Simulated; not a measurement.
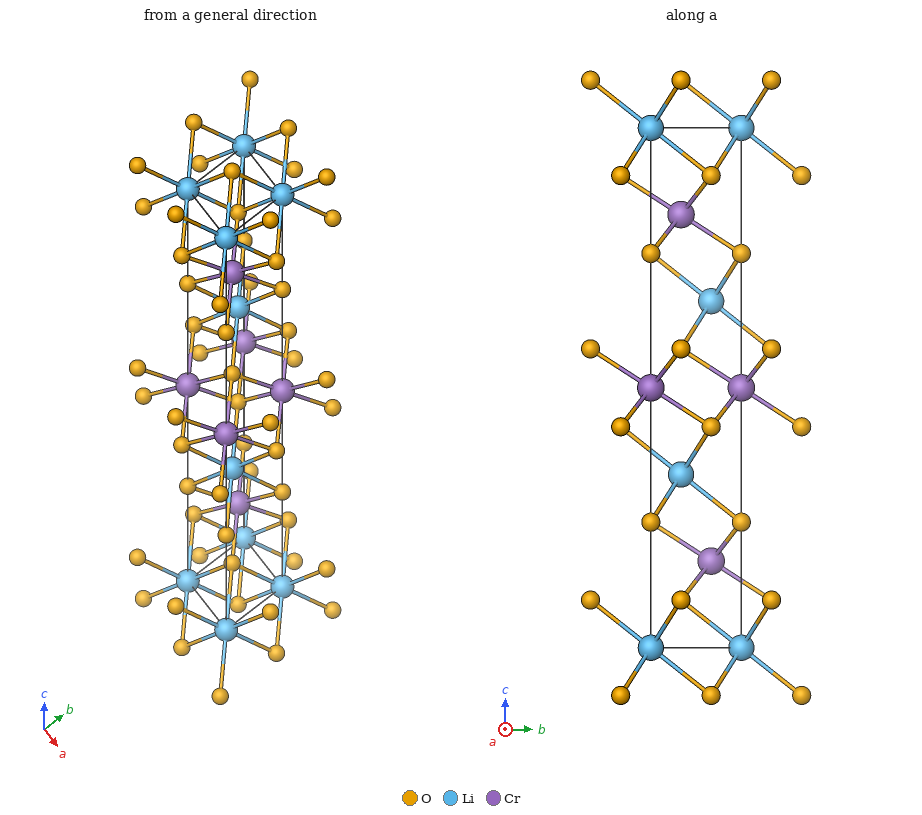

View from a general direction and along the a axis, drawn as a ball-and-stick model. The edges of the conventional unit cell are marked. A few atoms beyond the faces are included.

The box has a = 2.901 Å, b = 2.901 Å, c = 14.431 Å, α = 90.00°, β = 90.00°, γ = 120.00°.

Connected in the drawing: Cr–O up to 2.51 Å, Li–O up to 2.52 Å (cut-off distances).

The composition is LiCrO2.

Question: What lattice type does the structure have?

Answer: Rhombohedral (trigonal R) lattice; the crystal system is trigonal.

Question: What is the Hermann-Mauguin symbol of the space group?

Answer: R-3m (No. 166), with O on 6c, Li on 3a and Cr on 3b.

Question: Structure type?

Answer: Α-NaFeO₂ type.

Question: How many neighbours does Li have, and of what kind?

Answer: Six O in an octahedral arrangement at about 2.1 Å. Some metal-metal contacts may not be counted.

Question: Describe the environment of the Cr atoms.

Answer: Each Cr has six O in an octahedral arrangement at about 2.0 Å. Some metal-metal contacts may not be counted.

Question: Describe the bonded network.

Answer: With all bonds counted the structure is a three-dimensional framework. Leaving out the bonds to Li, what remains is CrO2 layers parallel to (001).

The structure comes from a structure as deposited in the Crystallography Open Database. Earlier steps of the study may have refined or changed the cell and positions. A calculation with the program used it as input.

The run behind this (8 atoms in its input) took 19 s (wall time) on 2 threads (processor not recorded). The program was a development build.
